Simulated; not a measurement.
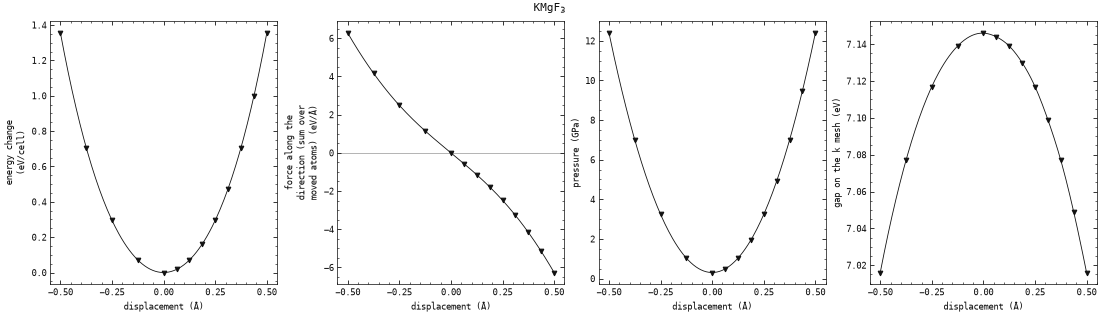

The figure shows the energy change, force along the direction (sum over moved atoms), pressure and gap on the k mesh against displacement for KMgF₃, space group Pm-3m (No. 221).

Structure:
```
CELL_PARAMETERS angstrom
3.98590 0.00000 0.00000
0.00000 3.98590 0.00000
0.00000 0.00000 3.98590
ATOMIC_POSITIONS crystal
K 0.50000 0.50000 0.50000
Mg 0.00000 0.00000 0.00000
F 0.50000 0.00000 0.00000
F 0.00000 0.50000 0.00000
F 0.00000 0.00000 0.50000
```

Method: all atoms of one element of a crystal moved along a line, all else fixed, by plane-wave density functional theory with PAW datasets, free energies less that of the undisturbed cell, pressure positive in compression; scalar-relativistic. Level: PBEsol, no spin polarisation.

wave cutoff 420 eV; k mesh 6×6×6; occupations Gaussian; smearing width 0.05 eV; k shift (0, 0, 0) (mesh steps); start as given; moved element F; direction (0, −0.7071, −0.7071) (Cartesian unit vector).

The points at displacement −0.375, −0.125, 0.25 and 0.5 follow from computed ones by symmetry.

Is the starting structure at a minimum along this coordinate?

Answer. Yes: the energy rises on both sides of the starting structure, which is therefore a minimum along this path.

What does the force along the direction (sum over moved atoms) do across the range?

Answer. It falls from 6.3 eV/Å at displacement −0.5000 Å to −6.3 eV/Å at 0.5000 Å, and changes sign near 0.00 Å.

Read off the course of the pressure.

Answer. It goes from 12.4 GPa at displacement −0.5000 Å to 12.4 GPa at 0.5000 Å, not monotonically, with a low of 0.3 GPa at 0.0000 Å.

Limits of the calculation: reference crystal is not relaxed.

Run times: 9 of the runs behind this (PBEsol single point; inputs of 5 atoms) took 1.9 to 13 s of wall time each (median 7.9 s), on one thread of Arm Neoverse V1. Launch command: `dft run input.yaml --threads 1 --pin off --max-ram 2560MiB --backend cpu --events-out ev --progress --plain --runs-dir out`. The hosts were shared, and the program was a development build.
